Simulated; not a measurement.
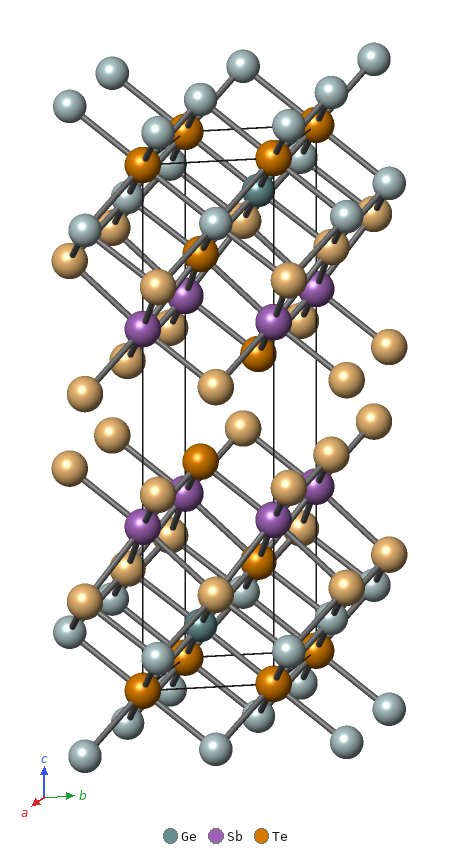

View slightly off an axis, drawn as a ball-and-stick model. Thin lines show the conventional unit cell, with boundary atoms drawn in all their periodic places. Neighbours across the faces are drawn wherever a bond reaches them, in fainter colours.

Ge₂Sb₂Te₅, space group P-3m1 (No. 164), a = 4.243 Å, b = 4.243 Å, c = 17.318 Å, α = 90.00°, β = 90.00°, γ = 120.00°. The structure comes from a structure listed in the Materials Project. Earlier steps of the study may have refined or changed the cell and positions. The program was used for an electronic-structure calculation on it.

This one geometry was computed with an electronic-structure code (DFT, plane waves, PAW) at six levels of theory: HSE06, PBE0, LDA, LC-wPBE, r2SCAN and PBE.

Question: Which level gives the highest pressure at this volume, and what does that say about its equilibrium volume?

Answer: Highest: PBE (1.7 GPa), which points to the largest equilibrium volume. Lowest, with the smallest volume: LDA (-2.0 GPa) and LC-wPBE (-1.6 GPa). Levels within 0.5 GPa of each other can't be told apart.

Question: How does the band gap change with the level of theory?

Answer: LDA: a gap of 0.36 eV, indirect; r2SCAN: a gap of 0.39 eV, direct; PBE: a gap of 0.41 eV, indirect; HSE06: a gap of 0.61 eV, indirect; PBE0: a gap of 1.04 eV, indirect; LC-wPBE: a gap of 3.66 eV, direct.

Question: Collect the results in a table.

Answer:
| level | cutoff (eV) | k-mesh of the run's cell | gap (eV) | pressure (GPa) |
| --- | --- | --- | --- | --- |
| HSE06 | 420 | 6×6×2 | 0.61 | 0.1 |
| PBE0 | 420 | 6×6×2 | 1.04 | 0.2 |
| LDA | 420 | 12×12×2 | 0.36 | -2.0 |
| LC-wPBE | 420 | 6×6×2 | 3.66 | -1.6 |
| r2SCAN | 500 | 12×12×2 | 0.39 | 0.9 |
| PBE | 420 | 12×12×2 | 0.41 | 1.7 |

Gaps are taken on the k-mesh, the band path or extra points of each run.

Wall-clock times with 9 atoms in the input: LDA single point, 21 s on 2 threads; PBE band structure, 37 s on 2 threads; r2SCAN single point, 40 s on 2 threads; LC-wPBE single point, 3 min on one NVIDIA H100 GPU, with 2 threads; HSE06 single point, 3.1 min on one NVIDIA H100 GPU, with 2 threads; PBE0 single point, 3.9 min on one NVIDIA H100 GPU, with 2 threads. They ran on 2 threads of AMD EPYC 7R13 (Zen 3), plus one NVIDIA H100 GPU for 3 of the runs. The times give a sense of scale, and aren't a controlled comparison. The hosts were shared, and the program was a development build.
